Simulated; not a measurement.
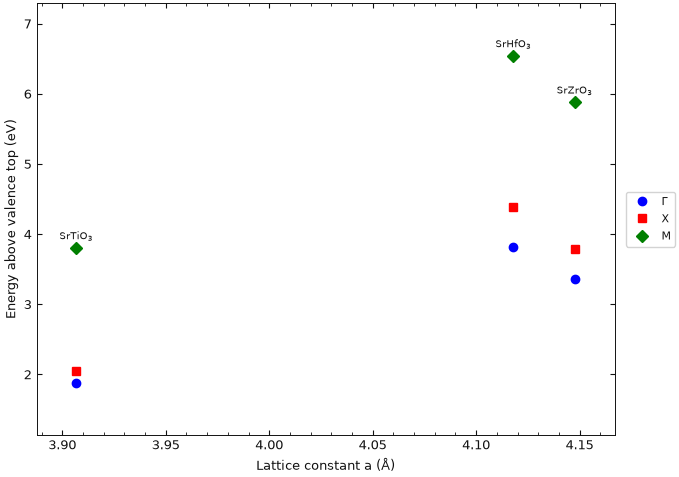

Lowest conduction level at each named k point, counted from the valence-band top at R, for three cubic perovskite-type crystals against the lattice constant, each in a cell relaxed with r2SCAN. All by the program with PBE, without spin-orbit coupling, no moments; potentials: built-in PAW set.

Q: How does the value at Γ change from Ti to Hf?

A: SrTiO3 1.88, SrZrO3 3.36 and SrHfO3 3.82 eV: it rises at each step to the heavier element.

| compound | a (Å) | k mesh | Γ (eV) | X (eV) | M (eV) |
| --- | --- | --- | --- | --- | --- |
| SrTiO3 | 3.907 | 6×6×6 | 1.88 | 2.05 | 3.81 |
| SrHfO3 | 4.118 | 6×6×6 | 3.82 | 4.38 | 6.54 |
| SrZrO3 | 4.148 | 6×6×6 | 3.36 | 3.79 | 5.88 |

LDA, GGA and most meta-GGA functionals understate gaps. SrTiO3: the cell comes from a database of computed structures, and whether it is the stable form of this composition wasn't checked. SrHfO3: spin-orbit coupling is left out, which matters for Hf. SrHfO3: SrHfO3 is cubic only at high temperature; at room temperature it is distorted. SrZrO3: SrZrO3 is cubic only at high temperature; at room temperature it is distorted.

Wall-clock times with 5 atoms in the input: PBE single point (2 runs), 1.1 s each on 2 to 4 threads; PBE band structure, 3.1 s on 4 threads. They ran on various AMD EPYC and Arm Neoverse processors. Each time covers all that its run computed. The hosts were shared with other jobs. The program was a development build.
